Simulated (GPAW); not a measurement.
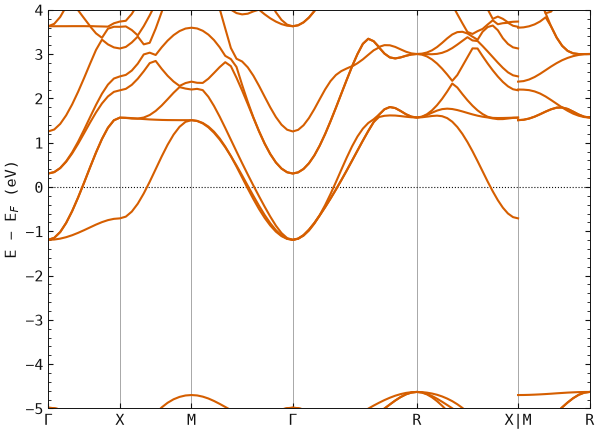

Band structure. Energies are counted from the Fermi level.

System: cubic perovskite-type BaTaO₃, space group Pm-3m, 5 atoms in the cell.

```
Ta Ba O
1.0
     4.13085    0.00000    0.00000
     0.00000    4.13085    0.00000
     0.00000    0.00000    4.13085
Ta Ba O
1 1 3
Direct
  0.50000 0.50000 0.50000
  0.00000 0.00000 0.00000
  0.50000 0.50000 0.00000
  0.50000 0.00000 0.50000
  0.00000 0.50000 0.50000
```

Level of theory: PBEsol, Ta d U = 8 eV, PAW data sets generated in the run's folder for this functional, no spin polarisation, no spin-orbit coupling, 7×7×7 k mesh, 800 eV cutoff, Fermi-Dirac smearing of 0.05 eV; code GPAW.

> Does this material conduct, going by its bands?

A metal: 3 bands cross the Fermi level along this path.

> Which levels at Γ lie nearest to the Fermi level?

At Γ the nearest levels lie 1.19 eV below and 0.30 eV above the Fermi level.

> On which lines of the path do bands cross the Fermi level?

Bands cross the Fermi level on Γ–X, X–M, M–Γ, Γ–R and R–X, and not on M–R.

An odd number of electrons without spin polarisation forces a metal. Spin-orbit coupling is left out, which matters for Ta. The cell comes from a database of computed structures, and whether it is the stable form of this composition wasn't checked.

The PBEsol+U band structure behind this (5 atoms in its input) took 3.8 min on one thread of Intel Xeon Platinum 8488C (Sapphire Rapids). The host was shared with other jobs, which can slow a run.
